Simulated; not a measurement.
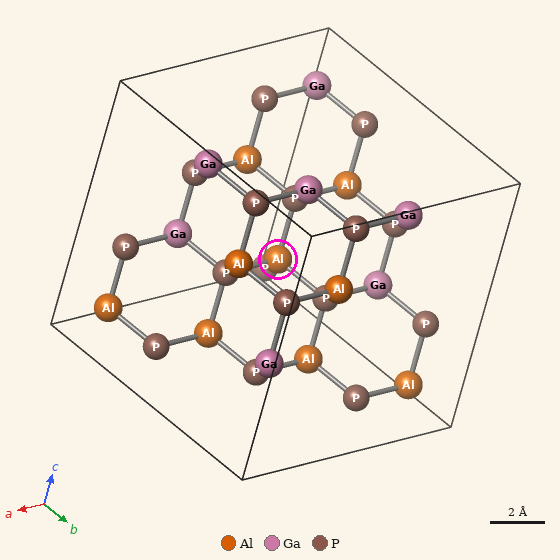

Drawn in the ball-and-stick manner and seen from a general direction. One supercell is framed, with atoms on its boundary repeated. The host is AlGaP2, in a cell of 32 sites, and the cell is neutral. A ring marks the defect's site.

Question: What kind of defect was put in?

Answer: Aluminium on a gallium site (an antisite). It is bonded to four P in a tetrahedral arrangement at about 2.4 Å.

The atoms were relaxed in the host's cell with DFT PBE, scalar-relativistic, plane waves, PAW.

Run time: the PBE relaxation behind this needed 54 s of wall time on 4 threads of Intel Xeon Platinum 8488C (Sapphire Rapids). Shared machine; development build.
